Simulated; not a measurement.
## A series of single points on Si

System: Si (P6/mmm, 1 atom in the cell).
Method: DFT LDA, scalar-relativistic, plane waves, PAW, no spin polarisation.

The 5 runs differ only in the geometry, by a strain of the cell at fixed fractional positions. Against run 3, the strain is εxx = η and εyy = η. The structure derives from a Materials Project entry.

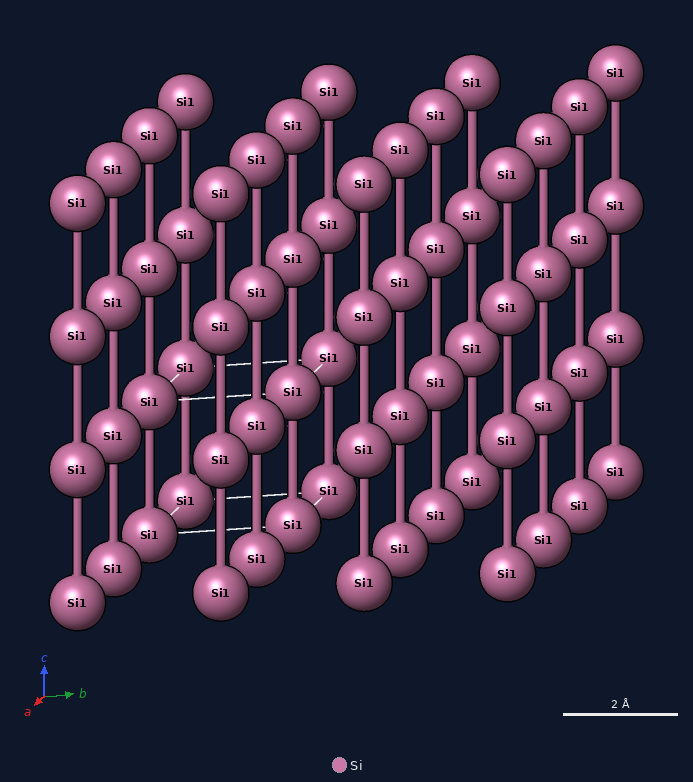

Figure 1. The structure of run 3 (ball-and-stick view of the cell of the calculation, repeated 3 × 3 × 3, seen slightly off an axis; atoms are numbered from 1 in the order of the input).

### Input of run 3
```yaml
crystal:
  lattice:
    - [2.6205428149, 0.0, 0.0]
    - [-1.3102714075, 2.2694566494, 0.0]
    - [0.0, 0.0, 2.4046955302]
  atoms:
    - { symbol: Si, position: [0.0, 0.0, 0.0] }
basis:
  ecutwfc: 420
kpoints:
  mp_grid: { grid: [21, 21, 20] }
hamiltonian:
  xc: lda
scf:
  occupations: { method: gaussian, width: 0.15 }
output:
  forces: true
  stress: true
  eigenvalues: true
```

Lattice vectors (Å) and fractional positions of run 3:
```
   2.620543    0.000000    0.000000
  -1.310271    2.269457    0.000000
   0.000000    0.000000    2.404696
Si  0.000000  0.000000  0.000000
```

Run 2 differs from it as follows:
```diff
-    - [2.6205428149, 0.0, 0.0]
-    - [-1.3102714075, 2.2694566494, 0.0]
+    - [2.5550292445, 0.0, 0.0]
+    - [-1.2775146223, 2.2127202332, 0.0]
```

### Results, with one run withheld

| run | strain parameter η (%) | free energy per atom, from the lowest run given (meV) | pressure (GPa) |
| --- | --- | --- | --- |
| 1 | −5.0000 | 86.42 | 18.17 |
| 2 | −2.5000 | ? | ? |
| 3 | 0.0000 | 0.00 | 2.54 |
| 4 | 2.5000 | 12.46 | −2.59 |
| 5 | 5.0000 | 51.34 | −6.36 |

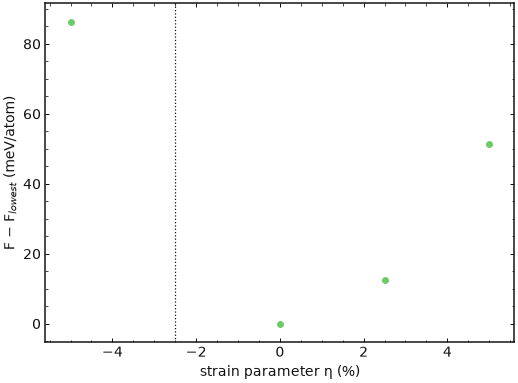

Figure 2. Free energy per atom of the runs given; the dotted line marks run 2.

Estimate the energy of run 2 from the others.

A quadratic polynomial in the coordinate, fitted to the 4 runs given, misses them by at most 2.33 meV per atom. With x = η − 0.6250, it reads F = 0.68369 − 0.020255 x + 2.6969 x² (meV per atom). At run 2 it gives 27.08 meV per atom, and the run itself gives 21.88. The fit has its minimum at η = 0.6288 %.

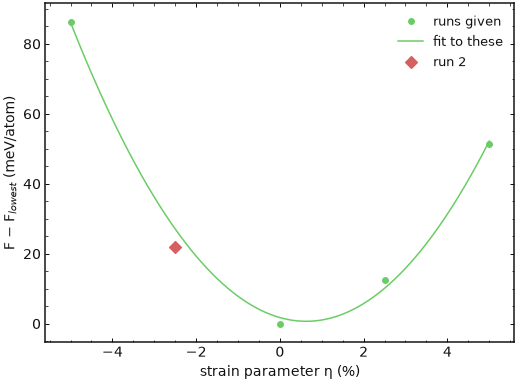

Figure 3. The fit and the withheld run.

### Output, shortened to warnings, some set-up lines, iterations and results (run 2)
```
Basis set: ecut = 420 eV, 255 PW (Γ)
Symmetry: 24 space group operations
k-points: 528 of 8820
Initial density: superposition of atomic densities (neutral atoms: chi_scale 0, normalization atom), corrected by the library's trained network
[...]
SCF iter   1: F=—  HF=-608.403838 eV  |F-HF|=—  |Δ(HF+E_count)|=         —  Δρ=5.56e-3  dr2=3.81e-3  ethr=1.77e-3  ⟨swp⟩=5.1  Hψ=29765  notcnv=0
SCF iter   2: F=—  HF=-608.402318 eV  |F-HF|=—  |Δ(HF+E_count)|=   1.52e-3  Δρ=2.16e-3  dr2=5.15e-4  ethr=9.52e-5  ⟨swp⟩=1.0  Hψ=7395  notcnv=0
SCF iter   3: F=—  HF=-608.402079 eV  |F-HF|=—  |Δ(HF+E_count)|=   2.40e-4  Δρ=1.86e-4  dr2=1.87e-6  ethr=1.29e-5  ⟨swp⟩=2.0  Hψ=4161  notcnv=0
SCF iter   4: F=—  HF=-608.402078 eV  |F-HF|=—  |Δ(HF+E_count)|=   2.65e-7  Δρ=2.53e-5  dr2=5.32e-8  ethr=4.67e-8  ⟨swp⟩=2.0  Hψ=4171  notcnv=0
SCF iter   5: F=-608.402078 eV  HF=-608.402078 eV  |F-HF|=3.34e-10  |Δ(HF+E_count)|=   3.02e-9  Δρ=2.17e-6  dr2=6.60e-10  ethr=1.33e-9  ⟨swp⟩=1.7  Hψ=3676  notcnv=0
SCF iter   6: F=-608.402078 eV  HF=-608.402078 eV  |F-HF|=3.41e-13  |Δ(HF+E_count)|=  2.22e-10  Δρ=4.90e-8  dr2=1.62e-13  ethr=1.65e-11  ⟨swp⟩=1.4  Hψ=9760  notcnv=0
SCF 1 converged in 6 iterations: F = -608.402078 eV  dr2 = 1.62e-13
SCF converged after 6 iterations
Free energy (F): -608.402078 eV
Harris-Foulkes:  -608.402078 eV  (|F-HF|=3.41e-13)
Internal energy: -608.397558 eV  (E = F + TS)
E sigma→0 (E₀):  -608.399818 eV
Entropy (-TS):   -0.004520 eV (-4.520 meV/atom)
Fermi energy:    11.098224 eV
--- Per-component energies (eV) ---
  E_band       = 20.955114
  E_kinetic    = 43.450534
  E_local      = 0.713624  (includes V_loc(G=0)·N_el)
  E_nonlocal   = 26.956511
  E_hartree    = 0.921581
  E_xc         = -56.506473
  E_vxc        = -49.311046  (∫ρ·V_xc dr)
  E_paw        = -485.949191  (= ΣΔE_a)
  E_vpaw       = -2.697676  (= ΣTr[D̂ρ^β])
  E_aug_tail   = 0.000006  (compensation charges beyond the density's cutoff)
  E_ewald      = -138.068480
  E_core_change = 0.084331  (= ΣΔE_core)
  E_smearing   = -0.004520  (= −TS)
  E_closure    = 0.000000  (closes the sum)
  Σ components = -608.402078   (vs F -608.402078, Δ=0.00e0)
--- Forces (eV/Å), atoms counted from 1 ---
  atom   1  Si     0.00000000     0.00000000     0.00000000
  max |Σ_I F_I| component: 1.31e-31 eV/Å
--- Stress (GPa, compression-positive) ---
        9.501308       0.000000       0.000000
       -0.000000       9.501308       0.000000
        0.000000       0.000000       8.857402
  P = ⅓ Tr σ = 9.2867 GPa (92.867 kbar)
```

Run times: 5 timed runs behind this (LDA single point) needed 1.6 to 1.9 s of wall time each (median 1.6 s), on one thread (processor not recorded). The program was a development build.
